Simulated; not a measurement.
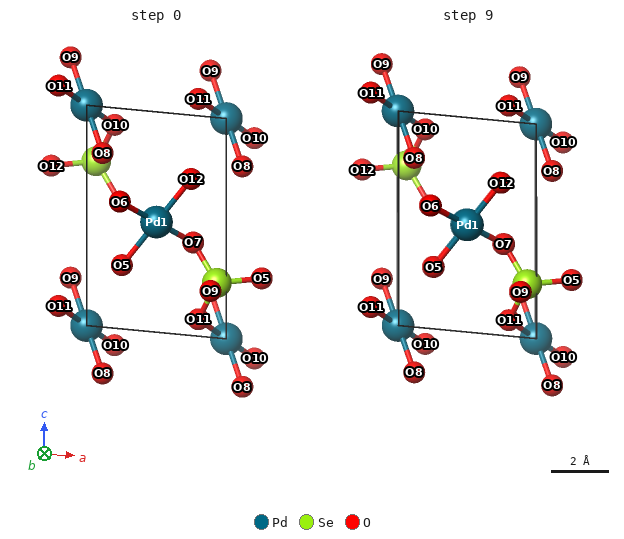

The structure of crystalline PdSeO₄ (built on the database structure type) before (left) and after (right) a relaxation, at one scale.

The picture is a ball-and-stick view of the cell of the calculation, seen along the b axis.

Theory: DFT, PBEsol, plane waves, PAW.

Input
```yaml
crystal:
  lattice:
    - [3.9828383993, -3.22148884, 0.0]
    - [3.9828383993, 3.22148884, 0.0]
    - [-1.1834360781, 0.0, 7.8213843049]
  atoms:
    - { symbol: Pd, position: [0.5, 0.0, 0.5] }
    - { symbol: Pd, position: [0.0, 0.5, 0.0] }
    - { symbol: Se, position: [0.06870728, 0.93129272, 0.75] }
    - { symbol: Se, position: [0.93129272, 0.06870728, 0.25] }
    - { symbol: O, position: [0.25242284, 0.11404319, 0.28957416] }
    - { symbol: O, position: [0.2378346, 0.79957298, 0.57697595] }
    - { symbol: O, position: [0.7621654, 0.20042702, 0.42302405] }
    - { symbol: O, position: [0.11404319, 0.25242284, 0.78957416] }
    - { symbol: O, position: [0.88595681, 0.74757716, 0.21042584] }
    - { symbol: O, position: [0.20042702, 0.7621654, 0.92302405] }
    - { symbol: O, position: [0.79957298, 0.2378346, 0.07697595] }
    - { symbol: O, position: [0.74757716, 0.88595681, 0.71042584] }
kpoints:
  mp_grid: { grid: [4, 4, 4] }
hamiltonian:
  xc: pbesol
scf:
  occupations: { method: fermi_dirac, width: 0.03 }
relax:
  f_tol: 0.01
  cell: {}
  max_steps: 120
```

What changed between the two?

The largest moves relative to the cell, 0.034 Å, are those of O6, O7, O10 and O11. O6 goes along [−3 1 −2]. By element the largest moves are O 0.034 Å, Se 0.018 Å. Pd stays in place. The volume changes by −5.3 %, with a = b 5.123 → 5.043 Å (−1.5 %), c 7.910 → 7.702 Å (−2.6 %), γ 77.9° → 78.8°. Among the contacts that change: Pd1–O12 2.036 → 1.993 Å, Pd1–O6 2.035 → 1.994 Å, Se3–O10 1.702 → 1.684 Å. The space group stays C2/c (No. 15). Over 7 accepted moves (9 points after the start) the energy falls by 0.162 eV per cell of the calculation. Largest force component: 0.34 eV/Å at the start, 0.0088 eV/Å at the end. The pressure goes from −4.88 to −0.02 GPa. At 2 points the geometry stayed and the basis and grid were re-selected for the new cell (energy shift of 25.2 meV per cell of the calculation at most each time).

Time and hardware: the PBEsol relaxation behind this (12 atoms in its input) took 9.4 s of wall time on one NVIDIA H100 GPU, with 2 threads of AMD EPYC 7R13 (Zen 3). The host was shared, and the program was a development build.
